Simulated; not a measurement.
# A series of single points on TaN

System: TaN (I4/mmm, 2 atoms in the cell).
Method: DFT r2SCAN, scalar-relativistic, plane waves, PAW, no spin polarisation.

The 5 runs differ only in the geometry, by a strain of the cell at fixed fractional positions. Against run 3, the strain is εxx = η and εyy = η. The structure derives from an entry of the Crystallography Open Database.

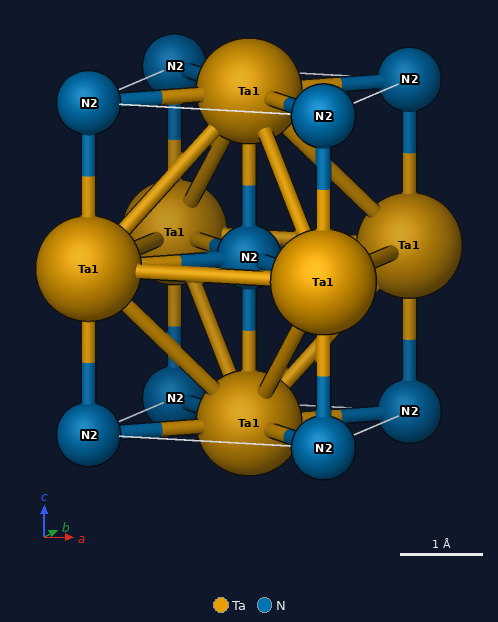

Figure 1. The structure of run 3 (ball-and-stick view of the cell 2 times as large as that of the calculation, set on its symmetry axes, seen slightly off an axis; atoms are numbered from 1 in the order of the input). An atom can appear more than once, as a periodic image.

## Input of run 3
```yaml
crystal:
  lattice:
    - [0.0, 2.179, 2.07005]
    - [2.179, 0.0, 2.07005]
    - [2.179, 2.179, 0.0]
  atoms:
    - { symbol: Ta, position: [0.5, 0.5, 0.5] }
    - { symbol: "N", position: [0.0, 0.0, 0.0] }
basis:
  ecutwfc: 500
kpoints:
  mp_grid: { grid: [18, 18, 18] }
hamiltonian:
  xc: r2scan
scf:
  occupations: { method: gaussian, width: 0.15 }
output:
  forces: true
  stress: true
  eigenvalues: true
```

Command:
```bash
dft run input.yaml --threads 1 --pin off --max-ram 2560MiB --backend cpu --events-out ev --progress --plain --runs-dir out
```

Run 2 differs from it as follows:
```diff
-    - [0.0, 2.179, 2.07005]
-    - [2.179, 0.0, 2.07005]
-    - [2.179, 2.179, 0.0]
+    - [0.0, 2.124525, 2.07005]
+    - [2.124525, 0.0, 2.07005]
+    - [2.124525, 2.124525, 0.0]
```

## Results, with one run withheld

| run | strain parameter η (%) | free energy per atom, from the lowest run given (meV) | pressure (GPa) |
| --- | --- | --- | --- |
| 1 | −5.0000 | 333.10 | 93.67 |
| 2 | −2.5000 | ? | ? |
| 3 | 0.0000 | 21.02 | 35.02 |
| 4 | 2.5000 | 0.00 | 15.96 |
| 5 | 5.0000 | 37.06 | 1.87 |

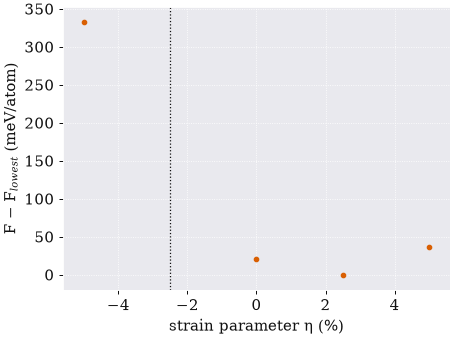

Figure 2. Free energy per atom of the runs given; the dotted line marks run 2.

What should run 2 give?

A quadratic polynomial in the coordinate, fitted to the 4 runs given, misses them by at most 6.97 meV per atom. With x = η − 0.6250, it reads F = 10.456 − 21.27 x + 6.3882 x² (meV per atom). At run 2 it gives 139.31 meV per atom, and the run itself gives 123.34. The fit has its minimum at η = 2.2898 %.

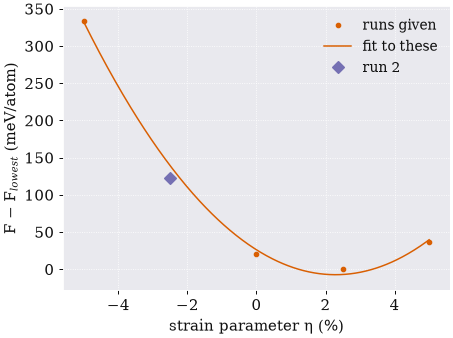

Figure 3. The fit and the withheld run.

## Output, shortened to warnings, some set-up lines, iterations and results (run 2)
```
Basis set: ecut = 500 eV, 499 PW (Γ), exchange–correlation on 96×96×96 points (64 copies of the dense FFT grid, shifted against one another)
Symmetry: 16 space group operations
k-points: 480 of 5832
Initial density: superposition of atomic densities (neutral atoms: chi_scale 0, normalization atom), corrected by the library's trained network
[...]
SCF iter   1: F=—  HF=-10330.509576 eV  |F-HF|=—  |Δ(HF+E_count)|=         —  Δρ=7.67e-3  dr2=4.13e-3  dr2_τ=2.05e-1  ethr=1.77e-3  ⟨swp⟩=5.6  Hψ=78520  notcnv=0  defer=135
SCF iter   2: F=—  HF=-10330.606658 eV  |F-HF|=—  |Δ(HF+E_count)|=   9.71e-2  Δρ=6.61e-3  dr2=5.32e-3  dr2_τ=3.92e-4  ethr=2.29e-5  ⟨swp⟩=2.0  Hψ=18907  notcnv=0  defer=1245
SCF iter   3: F=—  HF=-10330.606951 eV  |F-HF|=—  |Δ(HF+E_count)|=   2.93e-4  Δρ=3.57e-3  dr2=8.34e-4  dr2_τ=1.93e-4  ethr=2.29e-5  ⟨swp⟩=2.1  Hψ=9036  notcnv=0  defer=1245
SCF iter   4: F=—  HF=-10330.607496 eV  |F-HF|=—  |Δ(HF+E_count)|=   5.45e-4  Δρ=1.98e-3  dr2=7.46e-4  dr2_τ=5.27e-5  ethr=4.64e-6  ⟨swp⟩=3.0  Hψ=11346  notcnv=0  defer=1245
SCF iter   5: F=—  HF=-10330.607333 eV  |F-HF|=—  |Δ(HF+E_count)|=   1.63e-4  Δρ=2.76e-4  dr2=1.14e-5  dr2_τ=9.51e-7  ethr=4.14e-6  ⟨swp⟩=2.2  Hψ=8820  notcnv=0  defer=1245
SCF iter   6: F=—  HF=-10330.607332 eV  |F-HF|=—  |Δ(HF+E_count)|=   1.34e-6  Δρ=5.01e-5  dr2=4.86e-7  dr2_τ=3.95e-8  ethr=6.33e-8  ⟨swp⟩=2.2  Hψ=9399  notcnv=0  defer=1245
SCF iter   7: F=-10330.607332 eV  HF=-10330.607332 eV  |F-HF|=2.20e-8  |Δ(HF+E_count)|=   1.33e-8  Δρ=1.39e-5  dr2=4.06e-8  dr2_τ=1.55e-9  ethr=5.56e-10  ⟨swp⟩=9.6  Hψ=38494  …
SCF 1 converged in 7 iterations: F = -10330.607332 eV  dr2 = 4.06e-8
SCF converged after 7 iterations
Free energy (F): -10330.607332 eV
Harris-Foulkes:  -10330.607332 eV  (|F-HF|=2.20e-8)
Internal energy: -10330.599850 eV  (E = F + TS)
E sigma→0 (E₀):  -10330.603591 eV
Entropy (-TS):   -0.007482 eV (-3.741 meV/atom)
Fermi energy:    24.963267 eV
--- Per-component energies (eV) ---
  E_band       = -8.302203
  E_kinetic    = 514.164466
  E_local      = -497.135740  (includes V_loc(G=0)·N_el)
  E_nonlocal   = 62.116278
  E_hartree    = 176.246192
  E_xc         = -268.958501
  E_vxc        = -313.214702  (∫ρ·V_xc dr)
  E_paw        = -8554.144341  (= ΣΔE_a)
  E_vpaw       = -142.898822  (= ΣTr[D̂ρ^β])
  E_aug_tail   = 0.000119  (compensation charges beyond the density's cutoff)
  E_vtau       = 16.174997  (kinetic-family band-sum trace: ∫τ·v_τ [+ j·A + Jᵃ·Aᵃ] dr)
  E_ewald      = -1762.102480
  E_core_change = -0.785845  (= ΣΔE_core)
  E_smearing   = -0.007482  (= −TS)
  E_closure    = -0.000000  (closes the sum)
  Σ components = -10330.607332   (vs F -10330.607332, Δ=0.00e0)
--- Forces (eV/Å), atoms counted from 1 ---
  atom   1  Ta     0.00000000     0.00000000     0.00000000
  atom   2  N     -0.00000000     0.00000000     0.00000000
  max |Σ_I F_I| component: 2.37e-29 eV/Å
--- Stress (GPa, compression-positive) ---
       50.692594       0.000000       0.000000
        0.000000      50.692594       0.000000
        0.000000       0.000000      79.713232
  P = ⅓ Tr σ = 60.3661 GPa (603.661 kbar)
```

Notes: Spin–orbit coupling is left out, which matters for Ta.

Timing: 5 timed runs behind this (r2SCAN single point; inputs of 2 atoms) needed 9.5 to 28 s of wall time each (median 17 s), on one thread of Intel Xeon at 2.7 GHz. The hosts were shared with other jobs. The program was a development build.
